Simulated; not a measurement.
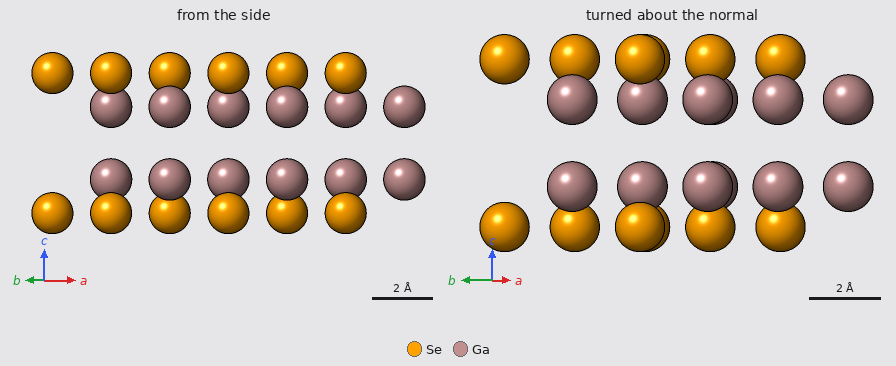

A spheres-only picture of a periodic slab, seen from the side and turned about the normal. The surface normal points up in side views; the vacuum is left out. 3×2 cells are drawn in the plane, with atoms at the edges repeated.

The cell holds 2 Ga, 2 Se.

Question: Are the two faces alike, and what ends them?

Answer: The top face ends in Se, the bottom face in Se. The two faces are alike.

Question: What is the thickness of the slab?

Answer: About 4.7 Å from the lowest to the highest atom.

Question: What is the order of the atomic planes, starting from the top?

Answer: Four planes: Se / Ga / Ga / Se.

Origin of the cell: a structure based on an entry of the Materials Project, from which a slab or single sheet was cut. The cell was then strained or its atoms displaced on purpose. The atoms were relaxed in a fixed cell with DFT PBE+D3(BJ), scalar-relativistic, plane waves, PAW.

Time and hardware: the PBE+D3(BJ) relaxation behind this (4 atoms in its input) took 6 min on 2 threads of Intel Xeon at 2.5 GHz (Skylake/Cascade Lake), with a peak memory of 0.99 GiB. The host was shared with other jobs. The program was a development build.
